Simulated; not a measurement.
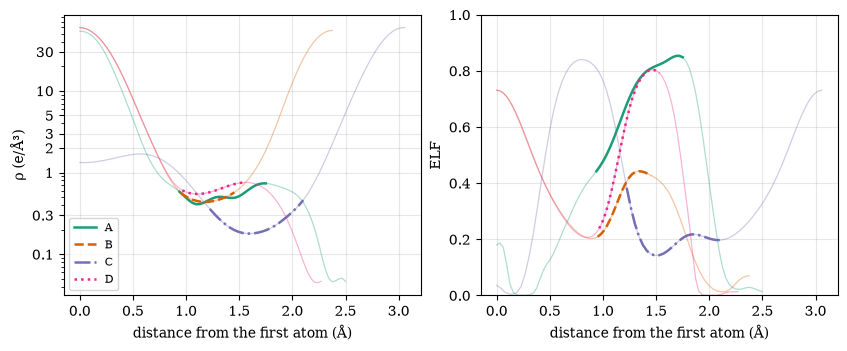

La3Ni8Ge4P4 (cell with a defect). Valence electron density and electron localisation function along straight lines between neighbouring atoms. Thin, pale parts lie inside the atomic spheres.

Computed without spin polarisation.

Method: DFT PBEsol, scalar-relativistic, plane waves, PAW.

In a PAW calculation such maps are meaningful between the atoms, not at the nuclei.

Q: Which curve belongs to which contact (Ge–P, La–Ni, Ni–Ge and Ni–P)? The first atom named is at distance zero.

A: Curve A: Ge–P (2.50 Å): ρ is about 0.48 e/Å³ halfway, with its minimum of 0.41 e/Å³ about 1.1 Å from Ge; the ELF peaks at about 0.85 in the valence shell of P, 0.8 Å from its nucleus, and is about 0.70 at the midpoint. Curve B: Ni–Ge (2.37 Å): ρ is about 0.44 e/Å³ halfway; the ELF is about 0.40 at the midpoint. Curve C: La–Ni (3.06 Å): ρ at the midpoint is about 0.18 e/Å³; the ELF is about 0.15 at the midpoint (no localised pair shows between them). Curve D: Ni–P (2.27 Å): ρ is about 0.55 e/Å³ halfway; the ELF peaks at about 0.80 in the valence shell of P, 0.8 Å from its nucleus, and is about 0.45 at the midpoint.

Time and hardware: the PBEsol relaxation behind this (19 atoms in its input) took 37 s on 8 threads of Intel Xeon 6975P-C (Granite Rapids), with a peak memory of 2.3 GiB. Command: `dft run input.yaml --threads 8 --pin off --max-ram 14336MiB --backend cpu --events-out ev --progress --plain --runs-dir out`. The host was shared, so the time is rough. The program was a development build.
